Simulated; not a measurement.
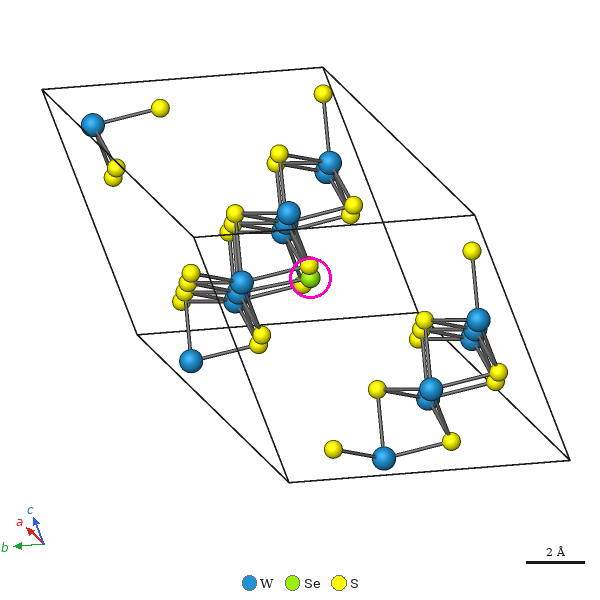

We look at a ball-and-stick model of the crystal from a general direction. Atoms at the boundary of the supercell (the box) are drawn once for each face, edge or corner they touch. The host is WS2, in a cell of 39 sites, and the cell is neutral. A ring marks the defect's site.

Q: What kind of defect was put in?

A: Selenium on a sulfur site (a substitutional impurity). It is bonded to three W in a trigonal pyramidal arrangement at about 2.5 Å. Some metal-metal contacts may not be counted.

The atoms were relaxed in the host's cell with DFT PBE, scalar-relativistic, plane waves, PAW.

Timing: the PBE relaxation behind this (39 atoms in its input) took 2.9 min (wall time) on 4 threads of Arm Neoverse V2, with a peak memory of 3.4 GiB. The machine was shared, and the program was a development build.
